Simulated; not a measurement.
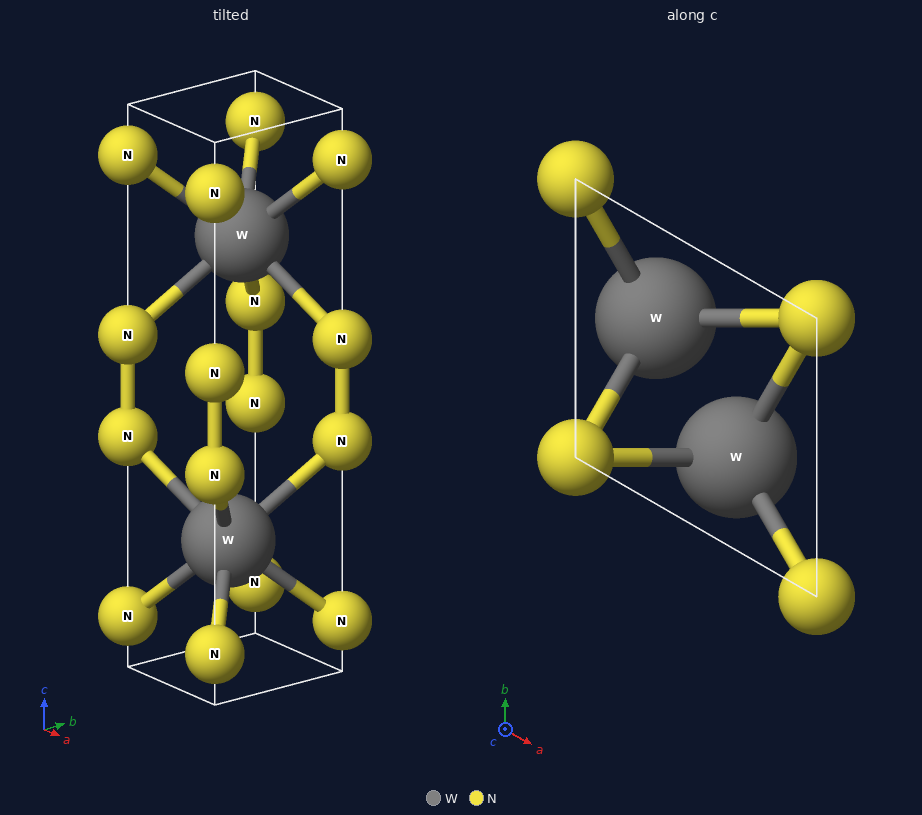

Ball-and-stick representation of a periodic structure, projected slightly off an axis and along the c axis. The parallelepiped is the conventional unit cell.

WN₂, space group P6_3/mmc (No. 194), a = 2.931 Å, b = 2.931 Å, c = 7.786 Å, α = 90.00°, β = 90.00°, γ = 120.00°. The structure comes from a structure listed in the Materials Project. Earlier steps of the study may have refined or changed the cell and positions. A calculation with the program used it as input.

This one geometry was computed with an electronic-structure code (DFT, plane waves, PAW) at four levels of theory: r2SCAN, PBEsol, PBE with spin-orbit coupling and PBE.

Which level gives the highest pressure at this volume, and what does that say about its equilibrium volume?

Answer. Highest: PBE with spin-orbit coupling (-0.2 GPa) and PBE (0.0 GPa), which points to the largest equilibrium volume. Lowest, with the smallest volume: PBEsol (-9.3 GPa). Levels within 0.5 GPa of each other can't be told apart.

How does the band gap change with the level of theory?

Answer. PBE with spin-orbit coupling: a gap of 1.06 eV, indirect; PBEsol: a gap of 1.23 eV, indirect; PBE: a gap of 1.24 eV, indirect; r2SCAN: a gap of 1.37 eV, indirect.

Collect the results in a table.

Answer.
| level | cutoff (eV) | k-mesh of the run's cell | gap (eV) | pressure (GPa) |
| --- | --- | --- | --- | --- |
| r2SCAN | 500 | 12×12×4 | 1.37 | -5.8 |
| PBEsol | 420 | 12×12×4 | 1.23 | -9.3 |
| PBE with spin-orbit coupling | 420 | 12×12×4 | 1.06 | -0.2 |
| PBE | 420 | 12×12×4 | 1.24 | 0.0 |

Gaps are taken on the k-mesh or band path of each run.

Wall-clock times with 6 atoms in the input: PBE single point with spin-orbit coupling, 1.8 min; PBEsol single point, 2.1 min; PBE single point, 2.3 min; r2SCAN single point, 2.7 min. They ran on one thread of Intel Xeon Platinum 8259CL (Skylake/Cascade Lake) or Intel Xeon at 2.7 GHz. Launch command: `dft run input.yaml --threads 1 --pin off --max-ram 2560MiB --backend cpu --events-out ev --progress --plain --runs-dir out`. Each time covers all that its run computed. The hosts were shared with other jobs. The program was a development build.
